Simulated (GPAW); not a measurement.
# Sc (P-1) in GPAW: single point with PBE

Aim: the single point of Sc with PBE.

Everything below comes from runs of GPAW 26.7.0. Logs are shortened: lines on timing, memory, paths and dates and some standing lists are left out, and cuts for length are marked. The log counts tension as positive stress, the text compression.

## 1. The cell of the first run

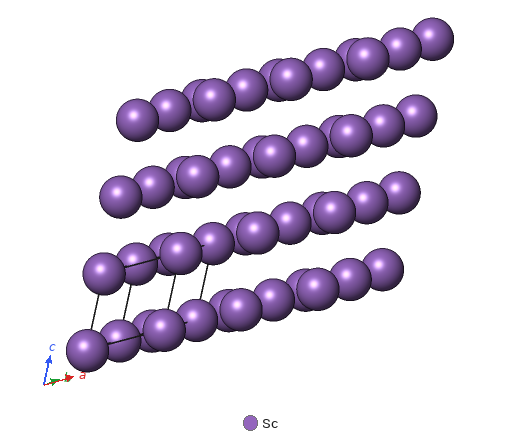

The structure, seen slightly off an axis (scandium purple).

This isn't the form of Sc at room conditions, which is hcp.

## 2. Single point, PBE (cell strained at random at fixed volume)

run.py

```python
from ase import Atoms
from ase.dft.bandgap import bandgap
from ase.io import write
from ase.units import GPa
from gpaw import GPAW, PW

atoms = Atoms(['Sc'],
              cell=[[3.159626, 0.000599, -0.028984],
                    [1.48278, 2.793188, 0.067354],
                    [1.504481, 0.986162, 2.774501]],
              scaled_positions=[[0.012735, -0.002434, -0.012965]],
              pbc=True)

calc = GPAW(mode=PW(600),
            xc='PBE',
            kpts={'size': (10, 10, 10), 'gamma': True},
            occupations={'name': 'fermi-dirac', 'width': 0.05},
            nbands=14,
            convergence={'density': 1e-05, 'energy': 1e-05},
            maxiter=150,
            txt='gpaw.txt')
atoms.calc = calc
energy = atoms.get_potential_energy()
forces = atoms.get_forces()
stress = atoms.get_stress()
calc.write('gs.gpw')
write('result.traj', atoms)
print(f'Energy: {energy:.6f} eV')
print('Forces (eV/A):')
print(forces.round(4))
print('Stress (GPa):', (stress / GPa).round(3))
print('Fermi level:', round(calc.get_fermi_level(), 4), 'eV')
print(f'Gap: {bandgap(calc)[0]:.4f} eV, direct: {bandgap(calc, direct=True)[0]:.4f} eV')
```

Potentials or basis: GPAW PAW data sets (gpaw-data 1.2.1), pw.

Command:

```bash
> OMP_NUM_THREADS=1 python run.py
```

gpaw.txt:

```text
__  _  _
 | _ |_)|_||  |
 |__||  | ||/\| - 26.7.0

Input parameters:
  mode=PW(ecut=600.0),
  convergence={'density': 1e-05, 'energy': 1e-05},
  kpts=MonkhorstPack(size=(10, 10, 10), gamma=True),
  maxiter=150,
  nbands=14,
  occupations=Occupations(name='fermi-dirac', width=0.05),
  xc=XC(name='PBE')

Diagonalizing LCAO Hamiltonian
Converting LCAO to pw mode

       Sc

Atoms  # Å, Bohr magnetons
|   | symbol |        x |         y |         z |    initial magnetic moments |
|---|--------|----------|-----------|-----------|-----------------------------|
| 0 |     Sc | 0.017123 | -0.019577 | -0.036504 | ( 0.0000,  0.0000,  0.0000) |

Unit cell  # Å
| periodic |        x |        y |         z |  lengths |    angles |
|----------|----------|----------|-----------|----------|-----------|
|      yes | 3.159626 | 0.000599 | -0.028984 | 3.159759 | 60.362114 |
|      yes | 1.482780 | 2.793188 |  0.067354 | 3.163080 | 63.427539 |
|      yes | 1.504481 | 0.986162 |  2.774501 | 3.306635 | 62.048131 |

Number of symmetries: 1
Symmetry operations  # r_c * U_cc + t_c -> r_c
|   | kind |            matrix            |
|---|------|------------------------------|
| 0 |  E   |  1, 0, 0,  0, 1, 0,  0, 0, 1 |

BZ-sampling:
  Number of BZ points: 1000
  Number of IBZ points: 504

  Monkhorst-Pack size: [10, 10, 10]
  Monkhorst-Pack shift: [0.05, 0.05, 0.05]

K-points  # in reciprocal-cell coordinates
|     |                                coordinates |     weight |
|-----|--------------------------------------------|------------|
|   0 | (  0.00000000,   0.00000000,   0.00000000) | 0.00100000 |
|   1 | (  0.00000000,   0.00000000,   0.10000000) | 0.00200000 |
|   2 | (  0.00000000,   0.00000000,   0.20000000) | 0.00200000 |
|   3 | (  0.00000000,   0.00000000,   0.30000000) | 0.00200000 |
|   4 | (  0.00000000,   0.00000000,   0.40000000) | 0.00200000 |
|   5 | (  0.00000000,   0.00000000,   0.50000000) | 0.00100000 |
|   6 | (  0.00000000,   0.10000000,  -0.40000000) | 0.00200000 |
|   7 | (  0.00000000,   0.10000000,  -0.30000000) | 0.00200000 |
|   8 | (  0.00000000,   0.10000000,  -0.20000000) | 0.00200000 |
|   9 | (  0.00000000,   0.10000000,  -0.10000000) | 0.00200000 |
| ... |                                            |            |
| 503 | (  0.50000000,   0.50000000,   0.50000000) | 0.00100000 |

Plane wave coefficients: 828
Cutoff: 600.0 eV

Spin-components: 1 (collinear spins)
Bands:           14
Projectors:      6
Spin-degeneracy: 2
Datatype:        complex128

Parallelization:
  kpt:    1
  domain: 1
  band:   1

Density:
  Valence electrons: 11.0
  Components: 1
  Grid points: [18 18 20]
  Charge: 0.0  # |e|

Potential:
  Grid points: [18 18 20]

species:
  Sc:
    name:    Scandium
    Z:       21.0
    valence: 11
    core:    10
    charge:  0.0  # [|e|]
    compensation charges:
      type: gauss
      rc: 0.39  # [Å]
      lmax: 2
    cutoffs:
      filter: 2.14  # [Å]
      core: 1.08  # [Å]
    projectors
    | kind |    occ | energy [eV] | rcut [Å] |
    |------|--------|-------------|----------|
    |   3s |  2.000 |     -55.031 |    1.228 |
    |   4s |  2.000 |      -4.183 |    1.228 |
    |   3p |  6.000 |     -33.625 |    1.281 |
    |   4p |  0.000 |      -1.467 |    1.281 |
    |   3d |  1.000 |      -3.233 |    1.196 |
    |    d |        |      23.979 |    1.196 |

    Using partial waves for Sc as LCAO basis

Reference energy: -20788.883120  # eV

eigensolver:
  PPCG
  Converge bands: occupied
  niter=2

density mixing:
  MSR1-Mixer
  Pratt-step length: 0.05
  Maximum mixing coefficient: 0.75
  Old densities: 10
  SVD Regularization: 0.005
  Good broyden scale: 1.0
  Trust region scale: 1.0
  Backstep threshold: 4.0
  History deletion threshold: 6.0
  Fourier metric: weight=20.0, sigma=0.015

occupation numbers:
  Fermi-Dirac:
    width: 0.0500  # eV

poisson solver:
  ecut: 4800.0  # eV

xc functional:
  name: PBE with 2 nearest neighbor stencil

convergence criteria:
- Maximum integral of absolute [dens]ity change: 1e-05 electrons / valence electron
- Maximum [total energy] change in last 3 cyles: 1e-05 eV / valence electron
- Maximum integral of absolute [eigenst]ate change: 4e-08 eV^2 / valence electron
maximum number of iterations: 150

SCF iterations
|iter     | |      energy | eigst |  dens |
|---------|-|-------------|-------|-------|
|iter:   1| |   -4.682655 | +0.17 |       |
|iter:   2| |   -4.664687 | -1.80 | -1.39 |
|iter:   3| |   -4.595633 | -1.58 | -1.43 |
|iter:   4| |   -4.598387 | -3.04 | -2.03 |
|iter:   5| |   -4.599362 | -3.82 | -2.33 |
|iter:   6| |   -4.599362 | -5.89 | -3.65 |
|iter:   7| |   -4.599363c| -6.71 | -4.13 |
|iter:   8| |   -4.599363c| -7.67c| -5.02c|

Converged in 8 steps
Energy contributions relative to reference atoms: (reference = -20788.883120)

Energy contributions:
  Kinetic:          -0.354174
  Coulomb:           0.709753
  Zero:              0.155712
  External:          0.000000
  Xc:               -5.102240
  Entropy:          -0.016826
  Spinorbit:         0.000000
  ----------------------------
  Free energy:      -4.607775
  Extrapolated:     -4.599363

dipole moment: (-0.324556, 9.947768, 7.373548)  # |e|*Ang

Fermi level: 5.792
Eigenvalues  # (at kpt = [0.000, 0.000, 0.000])
| band index |      eig [eV] | occ [0-2] |
|------------|---------------|-----------|
|          0 |       -43.635 |     2.000 |
|          1 |       -22.060 |     2.000 |
|          2 |       -22.036 |     2.000 |
|          3 |       -22.017 |     2.000 |
|          4 |         0.591 |     2.000 |
|          5 |         6.997 |     0.000 |
|          6 |         7.422 |     0.000 |
|          7 |         7.714 |     0.000 |
|          8 |         8.653 |     0.000 |
|          9 |         8.989 |     0.000 |
|         10 |        18.138 |     0.000 |
|         11 |        20.630 |     0.000 |
|         12 |        22.019 |     0.000 |
|         13 |        22.638 |     0.000 |

No gap
No difference between direct/indirect transitions

Forces  # eV/Ang
|        x |       y |        z |
|----------|---------|----------|
| -0.00000 | 0.00000 | -0.00000 |  # Sc   0

Stress tensor  # eV/Ang^3
|         x |         y |         z |
|-----------|-----------|-----------|
| -0.013292 | -0.007251 | -0.004546 |
| -0.007251 | -0.012726 |  0.004390 |
| -0.004546 |  0.004390 |  0.012256 |

# Writing to gs.gpw (mode='')
```

It took 31 s on 1 thread of AMD EPYC 9R45 (Zen 5), shared host; peak memory 0.29 GiB.

Results:

| Quantity | Value |
| --- | --- |
| Free energy | -4.6078 eV |
| Pressure | 0.7 GPa |
| Band gap on the k mesh | none (metal or under the smearing width) |

Stress tensor (GPa, compression positive):
```
 2.13  1.16  0.73
 1.16  2.04 -0.70
 0.73 -0.70 -1.96
```
